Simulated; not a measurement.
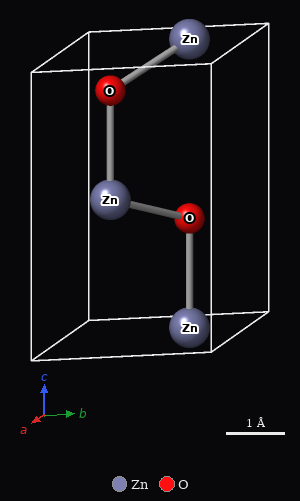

Phonons of crystalline ZnO relaxed at 5 GPa, space group P6₃mc (No. 186), at the zone centre. Style: ball-and-stick. Shown: the cell of the calculation, slightly off an axis.

Theory: DFT PBEsol, scalar-relativistic, plane waves, PAW. Set-up: plane-wave cutoff 420 eV; k-point mesh 12 × 12 × 6; occupations fixed; target pressure 5 GPa; no spin polarisation.

Frequencies are those without the non-analytic (LO–TO) term.

Question: Give the spectrum at this point.

Answer: The calculation's cell holds 4 atoms, so there are 9 optical modes, in 6 levels. The optical modes span 2E₂ + 2B₁ + A₁ + E₁. No level is unstable.

```json
{"level": "1", "symmetry": "E₂", "frequency (cm⁻¹)": "83", "activity": "Raman-active"}
{"level": "2", "symmetry": "B₁", "frequency (cm⁻¹)": "259", "activity": "silent"}
{"level": "3", "symmetry": "A₁", "frequency (cm⁻¹)": "394", "activity": "infrared- and Raman-active"}
{"level": "4", "symmetry": "E₁", "frequency (cm⁻¹)": "413", "activity": "infrared- and Raman-active"}
{"level": "5", "symmetry": "E₂", "frequency (cm⁻¹)": "447", "activity": "Raman-active"}
{"level": "6", "symmetry": "B₁", "frequency (cm⁻¹)": "554", "activity": "silent"}
```

The modes drawn as arrows (one member of each degenerate set):

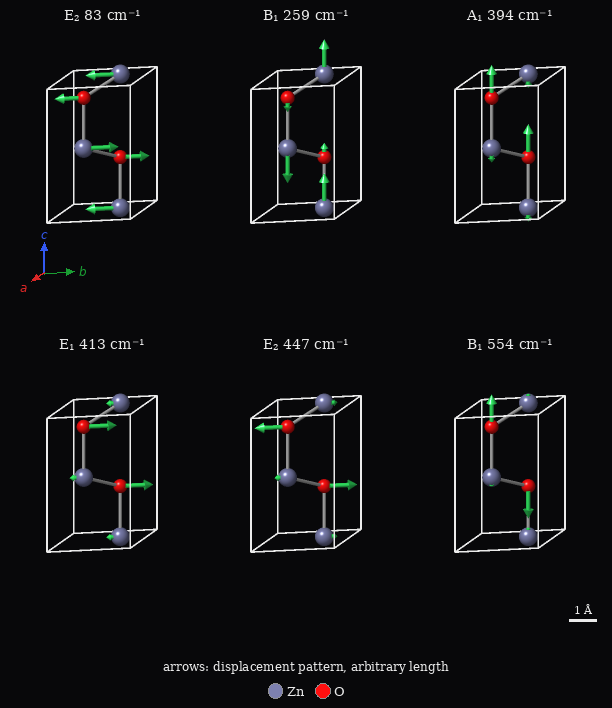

Cost: the PBEsol phonon run behind this took 5.8 min on one thread of Intel Xeon Platinum 8259CL (Skylake/Cascade Lake), with a peak memory of 1.7 GiB. Launch command: `dft run input.yaml --threads 1 --pin off --max-ram 3072MiB --backend cpu --events-out ev --progress --plain --runs-dir out`. The host was shared with other jobs. The program was a development build.
